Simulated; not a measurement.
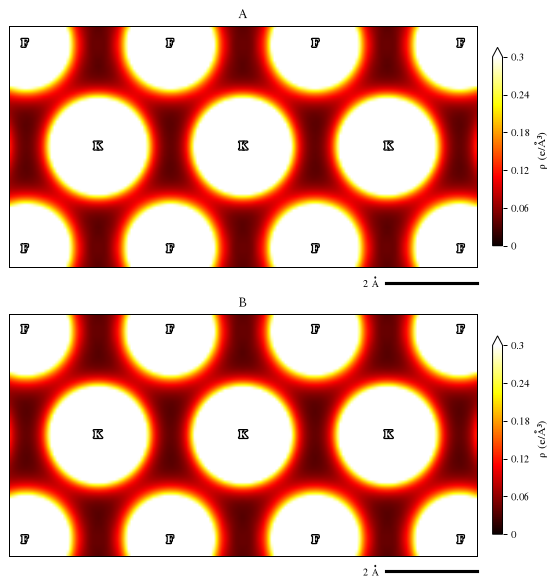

KF. The valence pseudo-density of two cells that differ in size and shape, on the (101̄) plane of each (indices in the axes of the calculation cell), at one length scale and on one colour scale; one has 16.5 and the other 17.3 Å³ an atom.

Theory: DFT LDA, scalar-relativistic, plane waves, PAW.

Which panel shows the smaller cell, and what does the compression change?

Panel A is the smaller cell, by 4 % in volume. From the larger cell to the smaller, the shortest K–F contact goes from 2.82 to 2.78 Å, and the density at its midpoint from 0.09 to 0.1 e/Å³; the pressure goes from −6 to −4.7 GPa; the Kohn–Sham gap goes from 5.9 eV to 6.2 eV.

Of two timed runs behind this (LDA single point; inputs of 2 atoms), the shorter took 1.6 s of wall time and the longer 2.8 s, on one thread (processor not recorded). The program was a development build.
